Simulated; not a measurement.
# Run report: Al16As16H9C3N, geometry relaxation (part 4 of 6)

Al16As16H9C3N (slab, 45 atoms in the cell); DFT PBE+D3(BJ), scalar-relativistic, plane waves, PAW, no spin polarisation; cutoff 420 eV, 2×2×1 k-mesh, Gaussian smearing of 0.05 eV. The structure derives from an entry of the Crystallography Open Database. The input holds or restrains some coordinates. It belongs to a series of runs on one base structure; here: 1 Me3N a cell, inverted, over a hollow Al-As-As site.

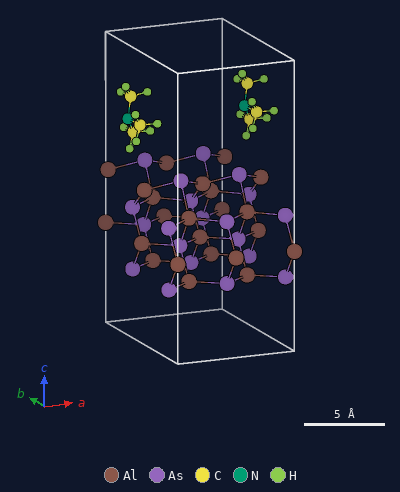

**Figure 1.** The geometry at step 8 of the log (ball-and-stick view of the cell of the calculation, with the vacuum cut short, seen slightly off an axis).

## Trajectory as extended XYZ, continued
```
45
Lattice="8.0104 0.0000 0.0000 0.0000 11.3284 0.0000 0.0000 0.0000 28.2197" Properties=species:S:1:pos:R:3:forces:R:3 step=5 energy=-87591.63482
Al    2.0026    8.4963    8.0000    0.0034  -1.0483   1.3240
Al    2.0026    2.8321    8.0000    0.0001  -1.0801   1.3445
Al    6.0078    8.4963    8.0000    0.0003  -1.0687   1.3264
Al    6.0078    2.8321    8.0000    0.0057  -1.0801   1.3466
As    4.0052    1.4161    8.0000    0.0018   0.3429  -1.2924
As    4.0052    7.0803    8.0000    0.0005   0.3290  -1.2466
As    0.0000    1.4161    8.0000    0.0017   0.3365  -1.2787
As    0.0000    7.0803    8.0000   -0.0011   0.3369  -1.2377
Al    4.0052    5.6642   10.0026    0.0132   0.4051   0.0890
Al    4.0052    0.0000   10.0026    0.0018   0.4418   0.0777
Al    0.0000    5.6642   10.0026    0.0021   0.4107   0.0892
Al    0.0000    0.0000   10.0026    0.0061   0.4325   0.0784
As    6.0078    9.9123   10.0026    0.0074   0.3242  -0.1550
As    6.0078    4.2481   10.0026    0.0314   0.4112  -0.2265
As    2.0026    9.9123   10.0026    0.0079   0.3284  -0.2101
As    2.0026    4.2481   10.0026   -0.0085   0.3803  -0.1837
Al    6.0335    2.8792   12.1022   -0.0329  -0.0119   0.0016
Al    6.0254    8.5180   12.1068   -0.0215   0.0004  -0.0106
Al    2.0002    2.8711   12.1093    0.0285   0.0151  -0.0015
Al    2.0227    8.5109   12.0944    0.0144   0.0163  -0.0052
As    0.0159    7.1072   12.0193   -0.0061   0.0079   0.0072
As    0.0093    1.4604   12.0012   -0.0031  -0.0114  -0.0007
As    4.0238    7.1028   12.0150    0.0006   0.0080   0.0099
As    4.0212    1.5002   11.9759    0.0088  -0.0135  -0.0214
Al    0.0305   -0.4066   13.5126   -0.0174   0.0324   0.0003
Al    0.0118    5.2693   13.5765   -0.0011  -0.0166  -0.0036
Al    4.0602   -0.3561   13.4770   -0.0394  -0.0450   0.0479
Al    4.0152    5.2583   13.5643   -0.0015  -0.0014  -0.0043
As    2.0118    4.0768   14.2573   -0.0043   0.0120   0.0016
As    2.0658    9.7991   14.1759    0.0337   0.0030  -0.0332
As    6.0188    4.0747   14.2520    0.0070   0.0200   0.0033
As    6.0242    9.7736   14.2208    0.0108  -0.0142  -0.0079
C     0.4036    8.2163   16.5308    0.0449  -0.0048   0.0037
N    -0.2412    7.5111   17.6155   -0.0479  -0.0088   0.0840
C     0.2255    8.0161   18.8982    0.0470  -0.0244  -0.0124
C    -0.0355    6.0820   17.4826    0.0328  -0.0668  -0.0209
H     1.5088    8.0788   16.5185   -0.0323  -0.0194   0.0158
H     0.2008    9.2938   16.6007   -0.0041  -0.0247   0.0104
H     0.0127    7.8685   15.5626   -0.0088  -0.0105   0.0044
H     1.3253    7.8891   19.0287   -0.0510  -0.0099   0.0237
H    -0.2833    7.4954   19.7201   -0.0046  -0.0088  -0.0173
H    -0.0006    9.0887   18.9724   -0.0030  -0.0191   0.0143
H     1.0430    5.8017   17.4560   -0.0332  -0.0143   0.0216
H    -0.5138    5.5450   18.3118   -0.0037   0.0136   0.0134
H    -0.4965    5.7293   16.5452    0.0137  -0.0058   0.0308
45
Lattice="8.0104 0.0000 0.0000 0.0000 11.3284 0.0000 0.0000 0.0000 28.2197" Properties=species:S:1:pos:R:3:forces:R:3 step=6 energy=-87591.67364
Al    2.0026    8.4963    8.0000    0.0022  -1.0576   1.3323
Al    2.0026    2.8321    8.0000    0.0001  -1.0777   1.3433
Al    6.0078    8.4963    8.0000    0.0005  -1.0688   1.3326
Al    6.0078    2.8321    8.0000    0.0036  -1.0757   1.3439
As    4.0052    1.4161    8.0000    0.0013   0.3401  -1.2781
As    4.0052    7.0803    8.0000    0.0002   0.3319  -1.2521
As    0.0000    1.4161    8.0000    0.0009   0.3375  -1.2746
As    0.0000    7.0803    8.0000   -0.0013   0.3338  -1.2452
Al    4.0052    5.6642   10.0026    0.0073   0.4112   0.0913
Al    4.0052    0.0000   10.0026   -0.0005   0.4265   0.0823
Al    0.0000    5.6642   10.0026    0.0024   0.4185   0.1015
Al    0.0000    0.0000   10.0026    0.0053   0.4257   0.0843
As    6.0078    9.9123   10.0026    0.0047   0.3250  -0.1549
As    6.0078    4.2481   10.0026    0.0148   0.3790  -0.1983
As    2.0026    9.9123   10.0026    0.0043   0.3277  -0.1879
As    2.0026    4.2481   10.0026   -0.0006   0.3630  -0.1721
Al    6.0196    2.8677   12.1034   -0.0143  -0.0026  -0.0019
Al    6.0181    8.5176   12.1077   -0.0055   0.0004  -0.0205
Al    2.0039    2.8673   12.1100    0.0135   0.0063   0.0031
Al    2.0157    8.5159   12.1016    0.0006   0.0047  -0.0132
As    0.0100    7.1089   12.0182    0.0000  -0.0008   0.0025
As    0.0067    1.4597   12.0023   -0.0054  -0.0058   0.0002
As    4.0161    7.1061   12.0144   -0.0014   0.0037   0.0069
As    4.0135    1.4736   11.9930    0.0076   0.0164  -0.0137
Al    0.0198   -0.4018   13.5215   -0.0063   0.0058   0.0104
Al    0.0061    5.2655   13.5695   -0.0005   0.0023  -0.0033
Al    4.0404   -0.3782   13.5119   -0.0175  -0.0292   0.0174
Al    4.0093    5.2601   13.5613    0.0015  -0.0034   0.0057
As    2.0066    4.0791   14.2561    0.0046   0.0001  -0.0045
As    2.0400    9.7791   14.2037    0.0225   0.0065  -0.0255
As    6.0129    4.0755   14.2479   -0.0031   0.0097   0.0002
As    6.0235    9.7603   14.2284   -0.0064  -0.0015   0.0068
C     0.3886    8.0822   16.6199    0.0216   0.0008  -0.0147
N    -0.2624    7.3821   17.7055   -0.0439   0.0000   0.0442
C     0.1830    7.8910   18.9929    0.0140  -0.0299   0.0199
C    -0.0671    5.9504   17.5861    0.0157  -0.0662   0.0314
H     1.4930    7.9391   16.6052   -0.0271  -0.0140   0.0092
H     0.1888    9.1602   16.6886    0.0052  -0.0186   0.0026
H    -0.0084    7.7360   15.6529    0.0018  -0.0058  -0.0013
H     1.2781    7.7592   19.1513   -0.0372  -0.0075   0.0059
H    -0.3474    7.3742   19.8047    0.0149   0.0045  -0.0229
H    -0.0424    8.9641   19.0615    0.0060  -0.0131   0.0032
H     1.0080    5.6573   17.5779   -0.0211  -0.0025   0.0121
H    -0.5602    5.4303   18.4186    0.0068   0.0080  -0.0141
H    -0.5207    5.5911   16.6492    0.0086  -0.0081   0.0054
45
Lattice="8.0104 0.0000 0.0000 0.0000 11.3284 0.0000 0.0000 0.0000 28.2197" Properties=species:S:1:pos:R:3:forces:R:3 step=7 energy=-87591.69741
Al    2.0026    8.4963    8.0000    0.0012  -1.0640   1.3371
Al    2.0026    2.8321    8.0000    0.0002  -1.0756   1.3434
Al    6.0078    8.4963    8.0000    0.0005  -1.0699   1.3364
Al    6.0078    2.8321    8.0000    0.0017  -1.0725   1.3432
As    4.0052    1.4161    8.0000    0.0007   0.3372  -1.2688
As    4.0052    7.0803    8.0000   -0.0002   0.3337  -1.2554
As    0.0000    1.4161    8.0000    0.0003   0.3364  -1.2693
As    0.0000    7.0803    8.0000   -0.0014   0.3328  -1.2509
Al    4.0052    5.6642   10.0026    0.0033   0.4150   0.0976
Al    4.0052    0.0000   10.0026   -0.0018   0.4203   0.0890
Al    0.0000    5.6642   10.0026    0.0015   0.4186   0.1052
Al    0.0000    0.0000   10.0026    0.0039   0.4238   0.0936
As    6.0078    9.9123   10.0026    0.0024   0.3271  -0.1580
As    6.0078    4.2481   10.0026    0.0045   0.3554  -0.1790
As    2.0026    9.9123   10.0026    0.0014   0.3296  -0.1778
As    2.0026    4.2481   10.0026    0.0023   0.3479  -0.1627
Al    6.0101    2.8600   12.1048    0.0024   0.0029  -0.0024
Al    6.0122    8.5169   12.1067    0.0025   0.0019  -0.0140
Al    2.0053    2.8635   12.1106    0.0004  -0.0032   0.0035
Al    2.0091    8.5176   12.1038   -0.0046  -0.0008  -0.0091
As    0.0048    7.1092   12.0166    0.0031  -0.0025  -0.0014
As    0.0034    1.4561   12.0061   -0.0024   0.0027  -0.0005
As    4.0098    7.1078   12.0148   -0.0018  -0.0021  -0.0008
As    4.0083    1.4563   12.0047    0.0008   0.0168  -0.0005
Al    0.0092   -0.4017   13.5325    0.0018  -0.0099   0.0088
Al    0.0026    5.2640   13.5654    0.0012   0.0077   0.0031
Al    4.0240   -0.3966   13.5346    0.0028  -0.0011  -0.0095
Al    4.0053    5.2622   13.5622    0.0020  -0.0035   0.0035
As    2.0034    4.0800   14.2549    0.0025  -0.0048  -0.0053
As    2.0207    9.7613   14.2218    0.0049   0.0065  -0.0167
As    6.0088    4.0773   14.2456   -0.0041  -0.0009  -0.0018
As    6.0186    9.7475   14.2356   -0.0113   0.0070   0.0071
C     0.3654    7.9288   16.6855    0.0173   0.0007  -0.0144
N    -0.2902    7.2364   17.7746   -0.0364  -0.0007   0.0065
C     0.1383    7.7533   19.0636    0.0108  -0.0175   0.0305
C    -0.0998    5.8023   17.6733    0.0183  -0.0540   0.0420
H     1.4688    7.7801   16.6679   -0.0150  -0.0154   0.0089
H     0.1711    9.0077   16.7505    0.0024  -0.0050   0.0006
H    -0.0364    7.5830   15.7201   -0.0026  -0.0112  -0.0100
H     1.2289    7.6167   19.2450   -0.0228  -0.0072  -0.0103
H    -0.4087    7.2441   19.8690    0.0123   0.0051  -0.0138
H    -0.0833    8.8274   19.1227    0.0053  -0.0015  -0.0021
H     0.9730    5.5020   17.6872   -0.0138   0.0092   0.0053
H    -0.6078    5.2979   18.5066    0.0033  -0.0036  -0.0213
H    -0.5399    5.4333   16.7348    0.0000  -0.0112  -0.0094
45
Lattice="8.0104 0.0000 0.0000 0.0000 11.3284 0.0000 0.0000 0.0000 28.2197" Properties=species:S:1:pos:R:3:forces:R:3 step=8 energy=-87591.71328
Al    2.0026    8.4963    8.0000    0.0005  -1.0684   1.3391
Al    2.0026    2.8321    8.0000   -0.0002  -1.0737   1.3442
Al    6.0078    8.4963    8.0000    0.0002  -1.0713   1.3380
Al    6.0078    2.8321    8.0000    0.0007  -1.0707   1.3436
As    4.0052    1.4161    8.0000    0.0002   0.3344  -1.2632
As    4.0052    7.0803    8.0000   -0.0004   0.3354  -1.2583
As    0.0000    1.4161    8.0000   -0.0002   0.3346  -1.2653
As    0.0000    7.0803    8.0000   -0.0014   0.3336  -1.2548
Al    4.0052    5.6642   10.0026    0.0006   0.4143   0.1000
Al    4.0052    0.0000   10.0026   -0.0026   0.4202   0.0963
Al    0.0000    5.6642   10.0026    0.0001   0.4136   0.1025
Al    0.0000    0.0000   10.0026    0.0024   0.4233   0.0992
As    6.0078    9.9123   10.0026    0.0005   0.3306  -0.1633
As    6.0078    4.2481   10.0026   -0.0011   0.3410  -0.1692
As    2.0026    9.9123   10.0026   -0.0008   0.3328  -0.1763
As    2.0026    4.2481   10.0026    0.0021   0.3372  -0.1577
Al    6.0051    2.8556   12.1057    0.0094   0.0054  -0.0035
Al    6.0079    8.5165   12.1047    0.0028  -0.0005  -0.0006
Al    2.0044    2.8601   12.1108   -0.0072  -0.0032   0.0020
Al    2.0033    8.5174   12.1029   -0.0015  -0.0031   0.0027
As    0.0005    7.1085   12.0148    0.0011   0.0000   0.0000
As    0.0006    1.4522   12.0093   -0.0018   0.0035   0.0003
As    4.0050    7.1081   12.0145    0.0002  -0.0035  -0.0008
As    4.0045    1.4476   12.0114   -0.0002   0.0061   0.0049
Al   -0.0001   -0.4041   13.5406    0.0065  -0.0144   0.0041
Al    0.0002    5.2645   13.5648    0.0022   0.0069   0.0082
Al    4.0112   -0.4073   13.5466    0.0092   0.0133  -0.0218
Al    4.0025    5.2624   13.5625   -0.0003  -0.0008   0.0007
As    2.0008    4.0793   14.2534    0.0016  -0.0040  -0.0031
As    2.0068    9.7483   14.2318   -0.0026   0.0065  -0.0112
As    6.0062    4.0780   14.2441   -0.0032  -0.0049  -0.0020
As    6.0113    9.7392   14.2402   -0.0063   0.0075   0.0033
C     0.3378    7.7522   16.7239    0.0131  -0.0002   0.0057
N    -0.3226    7.0712   17.8190   -0.0231  -0.0107  -0.0244
C     0.0931    7.6022   19.1061    0.0103  -0.0012   0.0296
C    -0.1314    5.6348   17.7409    0.0207  -0.0345   0.0335
H     1.4399    7.5967   16.7057   -0.0058  -0.0152   0.0046
H     0.1496    8.8324   16.7812   -0.0008  -0.0026  -0.0038
H    -0.0681    7.4027   15.7608   -0.0077  -0.0159  -0.0144
H     1.1798    7.4613   19.3052   -0.0118  -0.0053  -0.0198
H    -0.4665    7.1048   19.9101    0.0071   0.0042  -0.0094
H    -0.1233    8.6781   19.1514    0.0034  -0.0020  -0.0078
H     0.9408    5.3340   17.7811   -0.0159   0.0170  -0.0011
H    -0.6550    5.1450   18.5734    0.0017  -0.0085  -0.0265
H    -0.5529    5.2517   16.7998   -0.0019  -0.0071  -0.0043
45
Lattice="8.0104 0.0000 0.0000 0.0000 11.3284 0.0000 0.0000 0.0000 28.2197" Properties=species:S:1:pos:R:3:forces:R:3 step=9 energy=-87591.71328
Al    2.0026    8.4963    8.0000    0.0005  -1.0684   1.3391
Al    2.0026    2.8321    8.0000   -0.0002  -1.0737   1.3442
Al    6.0078    8.4963    8.0000    0.0002  -1.0714   1.3380
Al    6.0078    2.8321    8.0000    0.0007  -1.0707   1.3436
As    4.0052    1.4161    8.0000    0.0002   0.3344  -1.2632
As    4.0052    7.0803    8.0000   -0.0004   0.3354  -1.2583
As    0.0000    1.4161    8.0000   -0.0001   0.3346  -1.2653
As    0.0000    7.0803    8.0000   -0.0014   0.3335  -1.2548
Al    4.0052    5.6642   10.0026    0.0006   0.4143   0.0999
Al    4.0052    0.0000   10.0026   -0.0026   0.4202   0.0963
Al    0.0000    5.6642   10.0026    0.0001   0.4136   0.1025
Al    0.0000    0.0000   10.0026    0.0024   0.4233   0.0992
As    6.0078    9.9123   10.0026    0.0005   0.3306  -0.1633
As    6.0078    4.2481   10.0026   -0.0011   0.3410  -0.1692
As    2.0026    9.9123   10.0026   -0.0008   0.3328  -0.1763
As    2.0026    4.2481   10.0026    0.0021   0.3372  -0.1576
Al    6.0051    2.8556   12.1057    0.0094   0.0054  -0.0035
Al    6.0079    8.5165   12.1047    0.0028  -0.0005  -0.0006
Al    2.0044    2.8601   12.1108   -0.0072  -0.0032   0.0020
Al    2.0033    8.5174   12.1029   -0.0015  -0.0031   0.0027
As    0.0005    7.1085   12.0148    0.0011   0.0000   0.0000
As    0.0006    1.4522   12.0093   -0.0018   0.0035   0.0003
As    4.0050    7.1081   12.0145    0.0002  -0.0034  -0.0008
As    4.0045    1.4476   12.0114   -0.0002   0.0061   0.0049
Al   -0.0001   -0.4041   13.5406    0.0065  -0.0143   0.0041
Al    0.0002    5.2645   13.5648    0.0022   0.0069   0.0082
Al    4.0112   -0.4073   13.5466    0.0092   0.0133  -0.0218
Al    4.0025    5.2624   13.5625   -0.0003  -0.0008   0.0007
As    2.0008    4.0793   14.2534    0.0016  -0.0040  -0.0031
As    2.0068    9.7483   14.2318   -0.0026   0.0065  -0.0113
As    6.0062    4.0780   14.2441   -0.0032  -0.0048  -0.0020
As    6.0113    9.7392   14.2402   -0.0063   0.0075   0.0032
C     0.3378    7.7522   16.7239    0.0131  -0.0001   0.0057
N    -0.3226    7.0712   17.8190   -0.0231  -0.0108  -0.0243
C     0.0931    7.6022   19.1061    0.0103  -0.0012   0.0296
C    -0.1314    5.6348   17.7409    0.0208  -0.0344   0.0335
H     1.4399    7.5967   16.7057   -0.0058  -0.0152   0.0046
H     0.1496    8.8324   16.7812   -0.0008  -0.0026  -0.0038
H    -0.0681    7.4027   15.7608   -0.0077  -0.0159  -0.0144
H     1.1798    7.4613   19.3052   -0.0118  -0.0053  -0.0198
H    -0.4665    7.1048   19.9101    0.0071   0.0042  -0.0094
H    -0.1233    8.6781   19.1514    0.0034  -0.0020  -0.0077
H     0.9408    5.3340   17.7811   -0.0159   0.0171  -0.0011
H    -0.6550    5.1450   18.5734    0.0017  -0.0085  -0.0265
H    -0.5529    5.2517   16.7998   -0.0019  -0.0070  -0.0043
45
Lattice="8.0104 0.0000 0.0000 0.0000 11.3284 0.0000 0.0000 0.0000 28.2197" Properties=species:S:1:pos:R:3:forces:R:3 step=10 energy=-87591.72657
Al    2.0026    8.4963    8.0000    0.0006  -1.0678   1.3385
Al    2.0026    2.8321    8.0000    0.0001  -1.0745   1.3449
Al    6.0078    8.4963    8.0000   -0.0001  -1.0715   1.3371
Al    6.0078    2.8321    8.0000    0.0007  -1.0718   1.3446
As    4.0052    1.4161    8.0000    0.0002   0.3348  -1.2665
As    4.0052    7.0803    8.0000   -0.0003   0.3350  -1.2573
As    0.0000    1.4161    8.0000   -0.0001   0.3341  -1.2658
As    0.0000    7.0803    8.0000   -0.0011   0.3352  -1.2534
Al    4.0052    5.6642   10.0026    0.0015   0.4113   0.0992
Al    4.0052    0.0000   10.0026   -0.0024   0.4235   0.0941
Al    0.0000    5.6642   10.0026   -0.0006   0.4141   0.1083
Al    0.0000    0.0000   10.0026    0.0024   0.4244   0.0974
As    6.0078    9.9123   10.0026   -0.0004   0.3278  -0.1583
As    6.0078    4.2481   10.0026    0.0025   0.3463  -0.1745
As    2.0026    9.9123   10.0026    0.0002   0.3295  -0.1739
As    2.0026    4.2481   10.0026   -0.0002   0.3397  -0.1573
Al    6.0087    2.8584   12.1060    0.0005   0.0013  -0.0018
Al    6.0077    8.5160   12.1053    0.0078  -0.0013  -0.0019
Al    2.0021    2.8614   12.1117   -0.0023  -0.0018   0.0003
Al    2.0040    8.5149   12.1019   -0.0039  -0.0020   0.0007
As    0.0002    7.1074   12.0164    0.0031  -0.0028  -0.0055
As    0.0007    1.4510   12.0097    0.0002   0.0017   0.0029
As    4.0061    7.1061   12.0153   -0.0035   0.0009  -0.0024
As    4.0054    1.4532   12.0078    0.0012   0.0032   0.0062
Al    0.0014   -0.4076   13.5391    0.0056  -0.0022   0.0028
Al    0.0007    5.2695   13.5748   -0.0012   0.0066  -0.0035
Al    4.0137   -0.4030   13.5388    0.0037   0.0032  -0.0014
Al    4.0021    5.2609   13.5639    0.0011  -0.0009   0.0046
As    2.0003    4.0787   14.2555    0.0053  -0.0060  -0.0023
As    2.0107    9.7497   14.2279   -0.0089  -0.0057   0.0105
As    6.0064    4.0779   14.2457   -0.0044  -0.0054  -0.0035
As    6.0107    9.7413   14.2394   -0.0046   0.0022   0.0039
C     0.3084    7.5736   16.7110    0.0099   0.0078   0.0286
N    -0.3554    6.9093   17.8153   -0.0032  -0.0184  -0.0343
C     0.0565    7.4639   19.0946    0.0031   0.0093   0.0206
C    -0.1535    5.4720   17.7652    0.0147  -0.0187   0.0138
H     1.4096    7.4126   16.6958   -0.0019  -0.0105  -0.0069
H     0.1235    8.6552   16.7531   -0.0011  -0.0115  -0.0139
H    -0.0998    7.2116   15.7524   -0.0116  -0.0139  -0.0214
H     1.1420    7.3235   19.2992   -0.0077  -0.0031  -0.0163
H    -0.5067    6.9821   19.9056    0.0066   0.0035  -0.0131
H    -0.1573    8.5411   19.1199    0.0011  -0.0119  -0.0097
H     0.9203    5.1817   17.8291   -0.0202   0.0124  -0.0043
H    -0.6881    4.9927   18.5967    0.0041  -0.0054  -0.0209
H    -0.5556    5.0702   16.8232    0.0034  -0.0007   0.0114
```

The PBE+D3(BJ) relaxation behind this (45 atoms in its input) took 19 min of wall time on 4 threads of Arm Neoverse V1, with a peak memory of 8.8 GiB. Command: `dft run input.yaml --threads 4 --pin off --max-ram 10240MiB --backend cpu --events-out ev --progress --plain --runs-dir out`. The host was shared, and the program was a development build.
